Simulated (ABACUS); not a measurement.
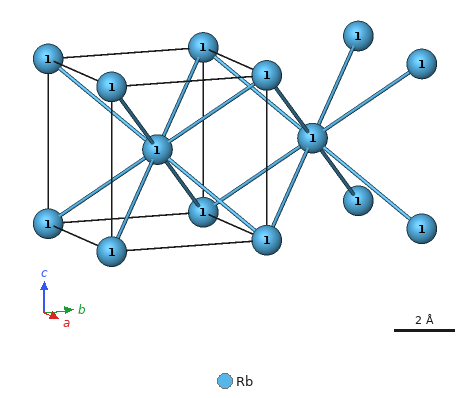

Fig. 1: The structure as given in the input (ball-and-stick view of the cell 2 times as large as that of the calculation, set on its symmetry axes, repeated 1 × 2 × 1, seen slightly off an axis; atoms are numbered from 1 in the order of the input). Near neighbours in the crystal (not all of them lie inside the picture): Rb has 8 Rb at 4.85 Å.

Run report: Rb, geometry relaxation (part 1 of 3)

System: Rb (1 atom in the cell).
Method: Kohn-Sham DFT of a periodic cell, LDA-PW92, GBRV ultrasoft 1.5 LDA, no spin polarisation (ABACUS 3.10.1).

The structure derives from an entry of the Crystallography Open Database.

**The program's output**
```
ABACUS v3.10.1

               Atomic-orbital Based Ab-initio Computation at UStc

 ------------------------------------------------------------------------------------

 READING GENERAL INFORMATION
                           global_out_dir = OUT.Rb/
                           global_in_card = INPUT
                               pseudo_dir = ./
                              orbital_dir =
                                    DSIZE = 4
                                    GSIZE = 1

 READING UNITCELL INFORMATION
                                    ntype = 1
                  lattice constant (Bohr) = 10.5919
              lattice constant (Angstrom) = 5.605

 READING ATOM TYPE 1
                               atom label = Rb
                      L=0, number of zeta = 1
                      L=1, number of zeta = 1
                      L=2, number of zeta = 1
             number of atom for this type = 1

                        TOTAL ATOM NUMBER = 1
DIRECT COORDINATES
    atom                   x                   y                   z     mag                  vx                  vy                  vz
taud_Rb1            0.0000000000        0.0000000000        0.0000000000  0.0000        0.0000000000        0.0000000000        0.0000000000

                          Volume (Bohr^3) = 594.146
                             Volume (A^3) = 88.0433

 Lattice vectors: (Cartesian coordinate: in unit of a_0)
                 +0.5                +0.5                +0.5
                 -0.5                +0.5                +0.5
                 -0.5                -0.5                +0.5
 Reciprocal vectors: (Cartesian coordinate: in unit of 2 pi/a_0)
                   +1                  -0                  +1
                   -1                  +1                  -0
                   +0                  -1                  +1
 The esolver type has been set to : ksdft_pw

                PAO radial cut off (Bohr) = 10

 Read in pseudopotential file is rb_lda_v1.uspp.F.UPF
                     pseudopotential type = US
          exchange-correlation functional = PZ
                 nonlocal core correction = 1
                        valence electrons = 9
                                     lmax = 2
                           number of zeta = 4
                     number of projectors = 6
                           L of projector = 0
                           L of projector = 0
                           L of projector = 1
                           L of projector = 1
                           L of projector = 2
                           L of projector = 2
 XC functional updated to : LDA_X+LDA_C_PW
          exchange-correlation functional = LDA_X+LDA_C_PW
     initial pseudo atomic orbital number = 10

 SETUP THE ELECTRONS NUMBER
            electron number of element Rb = 9
      total electron number of element Rb = 9
            AUTOSET number of electrons:  = 9
                           occupied bands = 5
                                   NBANDS = 9
                                   NLOCAL = 9

%%%%%%%%%%%%%%%%%%%%%%%%%%%%%%%%%%%%%%%%%%%%%%%%%%%%%%%%%%%%%%%%%%%%%%%%%%%%%%%%%%%%%%%%%%%%%%%%%%%%%%%%%%
 Warning: the number of valence electrons in pseudopotential > 1 for Rb: [Kr] 5s1
 Pseudopotentials with additional electrons can yield (more) accurate outcomes, but may be less efficient.
 If you're confident that your chosen pseudopotential is appropriate, you can safely ignore this warning.
%%%%%%%%%%%%%%%%%%%%%%%%%%%%%%%%%%%%%%%%%%%%%%%%%%%%%%%%%%%%%%%%%%%%%%%%%%%%%%%%%%%%%%%%%%%%%%%%%%%%%%%%%%

 SETUP THE PLANE WAVE BASIS
 energy cutoff for charge/potential (unit:Ry) = 160
            fft grid for charge/potential = [ 40, 40, 40 ]
                        fft grid division = [ 1, 1, 1 ]
        big fft grid for charge/potential = [ 54, 54, 54 ]
                                     nbxx = 157464
                                     nrxx = 64000

 SETUP PLANE WAVES FOR CHARGE/POTENTIAL
                    number of plane waves = 20377
                         number of sticks = 1019

 PARALLEL PW FOR CHARGE/POTENTIAL
     PROC   COLUMNS(POT)             PW
        1           1019          20377
 --------------- sum -------------------
        1           1019          20377
                            number of |g| = 210
                                  max |g| = 454
                                  min |g| = 0

 energy cutoff for dense charge/potential (unit:Ry) = 320
      fft grid for dense charge/potential = [ 54, 54, 54 ]
                                     nrxx = 157464

 SETUP PLANE WAVES FOR dense CHARGE/POTENTIAL
                    number of plane waves = 57359
                         number of sticks = 2017

 PARALLEL PW FOR dense CHARGE/POTENTIAL
     PROC   COLUMNS(POT)             PW
        1           2017          57359
 --------------- sum -------------------
        1           2017          57359
                            number of |g| = 419
                                  max |g| = 908
                                  min |g| = 0

----------- Double Check Mixing Parameters Begin ------------
mixing_type: broyden
mixing_beta: 0.7
mixing_gg0: 1
mixing_gg0_min: 0.1
mixing_ndim: 8
----------- Double Check Mixing Parameters End ------------

 LATTICE VECTORS: (CARTESIAN COORDINATE: IN UNIT OF A0)
                 +0.5                +0.5                +0.5
                 -0.5                +0.5                +0.5
                 -0.5                -0.5                +0.5
                       right hand lattice = 1
                                   NORM_A = 0.866025
                                   NORM_B = 0.866025
                                   NORM_C = 0.866025
                           ALPHA (DEGREE) = 70.5288
                           BETA  (DEGREE) = 109.471
                           GAMMA (DEGREE) = 70.5288

 The lattice vectors have been changed (STRU_SIMPLE.cif)

(for optimal symmetric configuration:)
                             BRAVAIS TYPE = 2
                     BRAVAIS LATTICE NAME = 02. Cubic I (body-centered)
                                    ibrav = 2
                                    IBRAV = 2
                                  BRAVAIS = BODY CENTERED CUBIC
                       LATTICE CONSTANT A = 1
Original cell was already a primitive cell.
                        ROTATION MATRICES = 48
              PURE POINT GROUP OPERATIONS = 48
                   SPACE GROUP OPERATIONS = 48
                              POINT GROUP = O_h
               POINT GROUP IN SPACE GROUP = O_h

 SETUP K-POINTS
                                    nspin = 1
                   Input type of k points = Monkhorst-Pack(Gamma)
                                   nkstot = 216
                       right hand lattice = 1
(for reciprocal lattice: )
                             BRAVAIS TYPE = 3
                     BRAVAIS LATTICE NAME = 03. Cubic F (face-centered)
                                    ibrav = 3
                       right hand lattice = 1
(for k-lattice: )
                             BRAVAIS TYPE = 3
                     BRAVAIS LATTICE NAME = 03. Cubic F (face-centered)
                                    ibrav = 3
                       right hand lattice = 1
                        ROTATION MATRICES = 48
                               nkstot_ibz = 16
K-POINTS REDUCTION ACCORDING TO SYMMETRY
     IBZ    DIRECT_X    DIRECT_Y    DIRECT_Z  WEIGHT  ibz2bz
       1  0.00000000  0.00000000  0.00000000  0.0046       0
       2  0.16666667  0.16666667  0.00000000  0.0556       1
       3  0.33333333  0.33333333  0.00000000  0.0556       2
       4  0.50000000  0.50000000  0.00000000  0.0278       3
       5  0.16666667  0.33333333  0.16666667  0.1111       8
       6  0.33333333  0.50000000  0.16666667  0.2222       9
       7  0.33333333 -0.33333333  0.33333333  0.0370      16
       8  0.16666667  0.16666667  0.16666667  0.0278      43
       9  0.33333333  0.33333333  0.16666667  0.1111      44
      10  0.50000000  0.50000000  0.16666667  0.0556      45
      11  0.33333333  0.50000000  0.33333333  0.1111      51
      12  0.16666667  0.50000000  0.16666667  0.0370      55
      13  0.33333333 -0.16666667  0.33333333  0.0556      61
      14  0.33333333  0.33333333  0.33333333  0.0278      86
      15  0.50000000  0.50000000  0.33333333  0.0556      87
      16  0.50000000  0.50000000  0.50000000  0.0046     129

                               nkstot now = 16
[... K-POINTS DIRECT COORDINATES: 16 rows ...]

           k-point number in this process = 4
       minimum distributed K point number = 4
[... stars of the k points ...]

[... K-POINTS CARTESIAN COORDINATES: 4 rows ...]

[... K-POINTS DIRECT COORDINATES: 4 rows ...]

 SETUP PLANE WAVES FOR WAVE FUNCTIONS
     energy cutoff for wavefunc (unit:Ry) = 40
              fft grid for wave functions = [ 40, 40, 40 ]
                    number of plane waves = 3055
                         number of sticks = 283

 PARALLEL PW FOR WAVE FUNCTIONS
     PROC   COLUMNS(POT)             PW
        1            283           3055
 --------------- sum -------------------
        1            283           3055

 SETUP NONLOCAL PSEUDOPOTENTIALS IN PLANE WAVE BASIS
 Rb non-local projectors:
 projector 1 L=0
 projector 2 L=0
 projector 3 L=1
 projector 4 L=1
 projector 5 L=2
 projector 6 L=2
      TOTAL NUMBER OF NONLOCAL PROJECTORS = 18

 Init Non-Local PseudoPotential table :
 Init Non-Local-Pseudopotential done.

                                     npwx = 2556

 Make real space PAO into reciprocal space.
       max mesh points in Pseudopotential = 703
     dq(describe PAO in reciprocal space) = 0.01
                                    max q = 1272

 number of pseudo atomic orbitals for Rb is 4
WARNING: norm of atomic wavefunction # 3 of atomic type Rb is 0.995612, renormalized
WARNING: norm of atomic wavefunction # 4 of atomic type Rb is 0.976996, renormalized

 -------------------------------------------
 STEP OF RELAXATION : 1
 -------------------------------------------
                                 init_chg = atomic

 PW ALGORITHM --------------- ION=   1  ELEC=   1--------------------------------

 Density error is 0.161982882119
                          Error Threshold = 0.01
----------------------------------------------------------
     Energy           Rydberg                 eV
----------------------------------------------------------
 E_KohnSham     -53.2404092287       -724.3729293623
 E_Harris       -55.6905024680       -757.7081580485
 E_Fermi        0.1772178300         2.4111722758
----------------------------------------------------------

 PW ALGORITHM --------------- ION=   1  ELEC=   2--------------------------------

 Density error is 0.00646973832558
                          Error Threshold = 0.00179980980132
----------------------------------------------------------
     Energy           Rydberg                 eV
----------------------------------------------------------
 E_KohnSham     -53.2653479169       -724.7122376229
 E_Harris       -53.6088713199       -729.3861132994
 E_Fermi        0.1535228131         2.0887850306
----------------------------------------------------------

 PW ALGORITHM --------------- ION=   1  ELEC=   3--------------------------------

 Density error is 0.00111386038211
                          Error Threshold = 7.18859813953e-05
----------------------------------------------------------
     Energy           Rydberg                 eV
----------------------------------------------------------
 E_KohnSham     -53.2654627744       -724.7138003387
 E_Harris       -53.3810876681       -726.2869577243
 E_Fermi        0.1457651314         1.9832363569
----------------------------------------------------------

 PW ALGORITHM --------------- ION=   1  ELEC=   4--------------------------------

 Density error is 4.63903510817e-06
                          Error Threshold = 1.23762264679e-05
----------------------------------------------------------
     Energy           Rydberg                 eV
----------------------------------------------------------
 E_KohnSham     -53.2655152260       -724.7145139798
 E_Harris       -53.2604676954       -724.6458388019
 E_Fermi        0.1411161397         1.9199835801
----------------------------------------------------------

 PW ALGORITHM --------------- ION=   1  ELEC=   5--------------------------------

 Density error is 7.14431230099e-07
                          Error Threshold = 5.15448345352e-08
----------------------------------------------------------
     Energy           Rydberg                 eV
----------------------------------------------------------
 E_KohnSham     -53.2655209734       -724.7145921773
 E_Harris       -53.2668410371       -724.7325525649
 E_Fermi        0.1412024940         1.9211584899
----------------------------------------------------------

 PW ALGORITHM --------------- ION=   1  ELEC=   6--------------------------------

 Density error is 8.16059859745e-08
                          Error Threshold = 7.93812477887e-09
----------------------------------------------------------
     Energy           Rydberg                 eV
----------------------------------------------------------
 E_KohnSham     -53.2655209848       -724.7145923316
 E_Harris       -53.2669338564       -724.7338154362
 E_Fermi        0.1411611074         1.9205953963
----------------------------------------------------------

 PW ALGORITHM --------------- ION=   1  ELEC=   7--------------------------------

 Density error is 2.2338225514e-09
                          Error Threshold = 9.06733177494e-10
----------------------------------------------------------
     Energy           Rydberg                 eV
----------------------------------------------------------
 E_KohnSham     -53.2655209996       -724.7145925332
 E_KS(sigma->0) -53.2649374519       -724.7066529588
 E_Harris       -53.2655206878       -724.7145882910
 E_band         -8.7326071452        -118.8132155697
 E_one_elec     -26.4583457126       -359.9842613447
 E_Hartree      13.9527359657        189.8367118227
 E_xc           -12.9282799399       -175.8982725218
 E_Ewald        -27.8304642173       -378.6528913408
 E_entropy(-TS) -0.0011670955        -0.0158791486
 E_descf        0.0000000000         0.0000000000
 E_exx          0.0000000000         0.0000000000
 E_Fermi        0.1411434451         1.9203550886
----------------------------------------------------------

 charge density convergence is achieved
 final etot is -724.71459253 eV
 EFERMI = 1.9203550886 eV

 STATE ENERGY(eV) AND OCCUPATIONS    NSPIN == 1
[... levels at 4 further k points ...]

------------------------------------------------------------------------------------------
 TOTAL-FORCE (eV/Angstrom)
------------------------------------------------------------------------------------------
                       Rb1         0.0000000000         0.0000000000         0.0000000000
------------------------------------------------------------------------------------------

----------------------------------------------------------------
 TOTAL-STRESS (KBAR)
----------------------------------------------------------------
        -3.3235505688         0.0000000000         0.0000000000
         0.0000000000        -3.3235505688        -0.0000000000
         0.0000000000        -0.0000000000        -3.3235505688
----------------------------------------------------------------
 TOTAL-PRESSURE: -3.323551 KBAR
```

Launch command: `OMP_NUM_THREADS=1 mpirun -np 4 abacus > log`.
